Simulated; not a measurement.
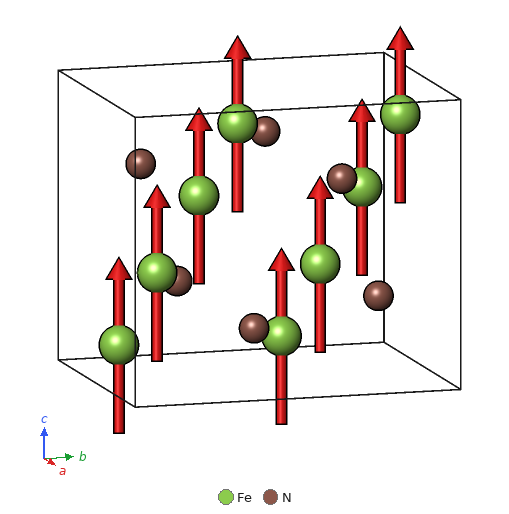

This spheres-only model is shown slightly off an axis. The parallelepiped is the simulation cell. Arrows are the site magnetic moments above 0.25 μB (those induced on non-metal atoms are left out); longer means larger, and red and blue are up and down (without spin-orbit coupling the axis itself is arbitrary).

This is the state reached for Fe₂N. Level of theory and settings: DFT PBE, scalar-relativistic, plane waves, PAW, 420 eV cutoff, the zone sampled with 10×8×8 points, Gaussian smearing of 0.1 eV, collinear spins.

Question: Read the magnetic state from the picture.

Answer: Ferromagnetic (within this cell). Site moments: 8 Fe +1.4 μB. The net spin moment of the whole cell is 11.9 μB, including what lies between the atoms and on sites without an arrow.

Origin of the cell: a structure listed in the Materials Project. The picture shows the end point of a geometry optimisation with the program, DFT PBE, scalar-relativistic, plane waves, PAW.

Run time: the PBE cell relaxation behind this (12 atoms in its input) took 27 min of wall time on one thread of Arm Neoverse V2, with a peak memory of 2 GiB. The host was shared with other jobs. The program was a development build.
